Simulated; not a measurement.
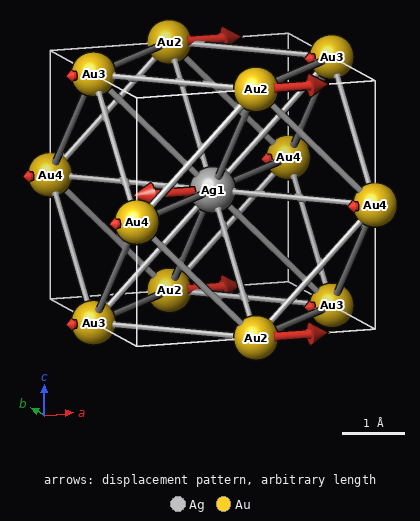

One vibrational mode of crystalline AgAu$_{3}$ at the zone centre. The red arrows are the displacements of the atoms (eigenvector over the root of the mass), of arbitrary overall length and sign. The picture is a ball-and-stick view of the cell of the calculation, seen slightly off an axis.

Theory: DFT PBE, scalar-relativistic, plane waves, PAW.

Input file:
```yaml
crystal:
  lattice:
    - [4.1519442608, 0.0, 0.0]
    - [0.0, 4.1519442608, 0.0]
    - [0.0, 0.0, 4.1519442608]
  atoms:
    - { symbol: Ag, position: [0.5, 0.5, 0.5] }
    - { symbol: Au, position: [0.5, 0.0, 0.0] }
    - { symbol: Au, position: [0.0, 0.5, 0.0] }
    - { symbol: Au, position: [0.0, 0.0, 0.5] }
basis:
  ecutwfc: 420
kpoints:
  mp_grid: { grid: [10, 10, 10] }
hamiltonian:
  xc: pbe
scf:
  occupations: { method: fermi_dirac, width: 0.15 }
output:
  eigenvalues: true
phonons:
  method: dfpt
  eigenvectors: true
  qmesh: [2, 2, 2]
  temperatures: { t_max: 1000, t_step: 100 }
  qpath:
    path:
      - [[0.0, 0.0, 0.0], [0.0, 0.5, 0.0], [0.5, 0.5, 0.0], [0.0, 0.0, 0.0], [0.5, 0.5, 0.5], [0.0, 0.5, 0.0]]
      - [[0.5, 0.5, 0.5], [0.5, 0.5, 0.0]]
    npoints: 8
```

Command:
```bash
dft run input.yaml --threads 2 --pin off --max-ram 6144MiB --backend cpu --events-out ev --progress --plain --runs-dir out
```

The frequencies depend somewhat on the k-mesh and the smearing.

> Give the symmetry, activity and frequency of this mode.

This is the T₁u mode (triply degenerate; one member of the set is drawn) at 2.70 THz, optical level 2 of 3, counted from below, infrared-active by symmetry. All motion is along a; the kinetic energy is shared as Au 61 %, Ag 39 %. In this calculation the crystal has no gap, so free carriers would screen its infrared response.

Timing: the PBE phonon run behind this took 12 min of wall time on 2 threads of Arm Neoverse V1, with a peak memory of 1.8 GiB. The host was shared with other jobs. The program was a development build.
